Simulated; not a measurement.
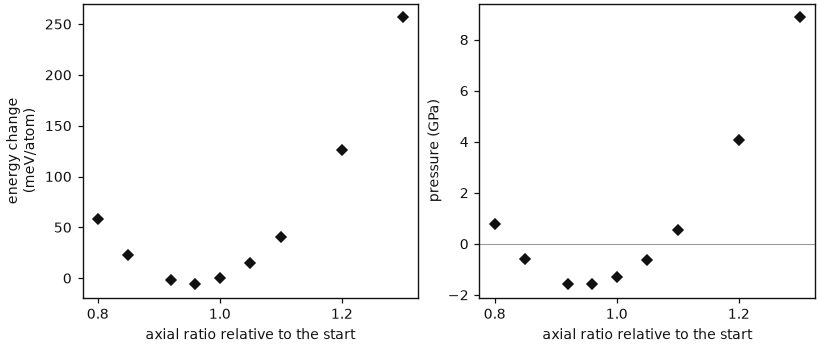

The plot gives the computed energy change and pressure against relative axial ratio for Al, space group P6_3/mmc (No. 194).

Cell as given: a = 2.812 Å, b = 2.812 Å, c = 4.867 Å, α = 90.00°, β = 90.00°, γ = 120.00°; 2 atoms.

Method: deformation of a crystal at fixed volume, lengths along the axis scaled against those across it, fractional coordinates fixed, by plane-wave density functional theory with PAW datasets, free energies less that of the undisturbed cell, pressure positive in compression; scalar-relativistic. Level: PBEsol, no spin polarisation.

- wave cutoff: 420 eV
- k mesh: 21×21×12
- occupations: Gaussian
- smearing width: 0.15 eV
- k shift: (0, 0, 0) (mesh steps)
- start: as given
- path: axial
- axis direction: (0, 0, 1) (Cartesian unit vector)

The numbers behind the figure:

```
axial ratio relative to the start  energy change (meV/atom)  pressure (GPa)
                             0.80                        59             0.8
                             0.85                        23            -0.6
                             0.92                        -2            -1.6
                             0.96                        -6            -1.6
                             1.00                         0            -1.3
                             1.05                        15            -0.6
                             1.10                        41             0.6
                             1.20                       126             4.1
                             1.30                       257             8.9
```

Limits of the calculation: reference crystal is not relaxed; the atomic fractions, and in a volume scan the shape, are frozen while scaling, which makes layered, chain and framework solids too stiff.

Timing: 9 of the runs behind this (PBEsol single point; inputs of 2 atoms) took 3.9 to 6.2 s of wall time each (median 4.4 s), on one thread of Intel Xeon at 2.7 GHz. Launch command: `dft run input.yaml --threads 1 --pin off --max-ram 2560MiB --backend cpu --events-out ev --progress --plain --runs-dir out`. The hosts were shared, so the times are rough. The program was a development build.
